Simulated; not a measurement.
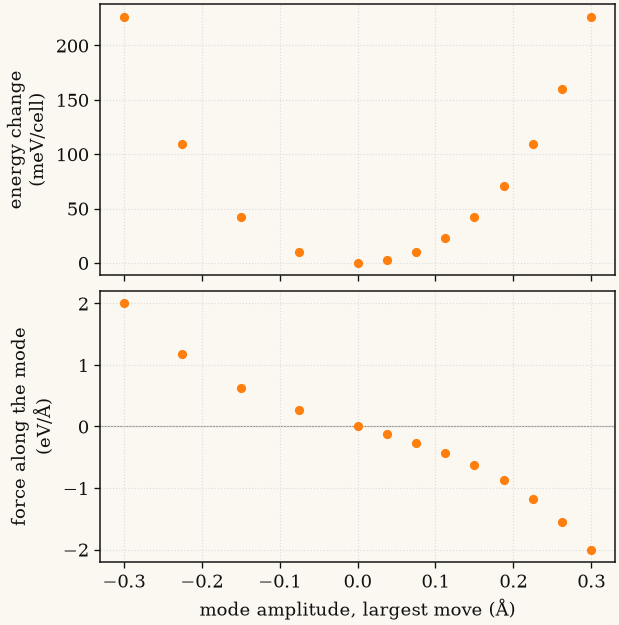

The figure shows the energy change and force along the mode against mode amplitude for SnO₂, space group P4_2/mnm (No. 136).

Cell as given: a = 4.760 Å, b = 4.760 Å, c = 3.201 Å, α = 90.00°, β = 90.00°, γ = 90.00°; 6 atoms.

Calculation: a normal mode of the cell frozen into a crystal at growing amplitude, by plane-wave density functional theory with PAW datasets, free energies less that of the undisturbed cell; scalar-relativistic. Level: r2SCAN, no spin polarisation.

```
       setting                   value
   wave cutoff                  500 eV
        k mesh                   6×6×8
   occupations                Gaussian
smearing width                 0.05 eV
       k shift  (0, 0, 0) (mesh steps)
         start                 relaxed
```

The points at mode amplitude −0.225, −0.075, 0.15 and 0.3 follow from computed ones by symmetry.

Give the values behind the plot as a table.

```tsv
mode amplitude, largest move (Å)	energy change (meV/cell)	force along the mode (eV/Å)
-0.3000	226.5	2.00
-0.2250	109.2	1.18
-0.1500	42.6	0.63
-0.0750	9.8	0.27
0.0000	0.0	0.00
0.0375	2.4	-0.13
0.0750	9.8	-0.27
0.1125	22.8	-0.43
0.1500	42.6	-0.63
0.1875	70.8	-0.88
0.2250	109.2	-1.18
0.2625	160.2	-1.55
0.3000	226.5	-2.00
```

Cost: 9 of the runs behind this (r2SCAN single point; inputs of 6 atoms) needed 7.9 to 12 s of wall time each (median 9.8 s), on 2 threads of Arm Neoverse V2 or Intel Xeon at 2.7 GHz. Launch command: `dft run input.yaml --threads 2 --pin off --max-ram 5120MiB --backend cpu --events-out ev --progress --plain --runs-dir out`. The hosts were shared, so the times are rough. The program was a development build.
